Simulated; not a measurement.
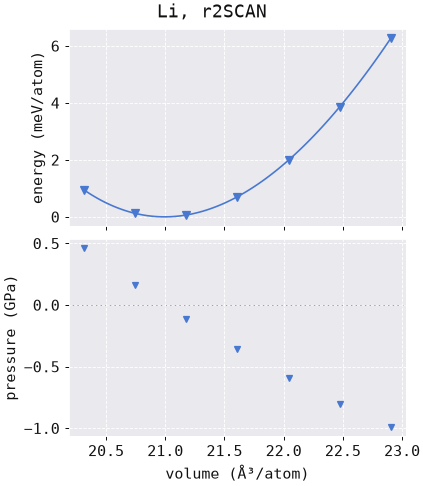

The picture above shows the energy and pressure against volume for Li, space group Im-3m (No. 229).

The given structure:
```yaml
crystal:
  lattice:
    - [-1.75465, 1.75465, 1.75465]
    - [1.75465, -1.75465, 1.75465]
    - [1.75465, 1.75465, -1.75465]
  atoms:
    - { symbol: Li, position: [0.00000, 0.00000, 0.00000] }
```

Calculation: plane-wave DFT, no spin polarisation; energies at scaled volumes of the given cell, shape and fractions fixed, counted from the fit's minimum, third-order Birch-Murnaghan fit. Level: r2SCAN.

- k mesh: 11×11×11
- occupations: Fermi–Dirac
- smearing width: 0.05 eV
- potentials: built-in PAW
- wave cutoff: 500 eV
- density cutoff: 2000 eV

**Give the fitted equation-of-state parameters.**

A third-order Birch–Murnaghan fit gives V0 = 20.99 Å³/atom, B0 = 13.1 GPa and B′ = 3.3.

**How does the pressure vary with volume?**

It falls from 0.46 GPa at volume 20.31 Å³/atom to −0.99 GPa at 22.91 Å³/atom, and changes sign near 21.00 Å³/atom.

The computed values:

```json
{"volume (Å³/atom)": "20.31", "energy (meV/atom)": "0.95", "pressure (GPa)": "0.46"}
{"volume (Å³/atom)": "20.74", "energy (meV/atom)": "0.12", "pressure (GPa)": "0.16"}
{"volume (Å³/atom)": "21.18", "energy (meV/atom)": "0.06", "pressure (GPa)": "-0.11"}
{"volume (Å³/atom)": "21.61", "energy (meV/atom)": "0.71", "pressure (GPa)": "-0.36"}
{"volume (Å³/atom)": "22.04", "energy (meV/atom)": "1.99", "pressure (GPa)": "-0.59"}
{"volume (Å³/atom)": "22.47", "energy (meV/atom)": "3.86", "pressure (GPa)": "-0.80"}
{"volume (Å³/atom)": "22.91", "energy (meV/atom)": "6.27", "pressure (GPa)": "-0.99"}
```

Run time: a run of the r2SCAN equation of state behind this took 5.8 s of wall time on 2 threads of AMD EPYC 7R13 (Zen 3). The host was shared, so the time is rough. The program was a development build.
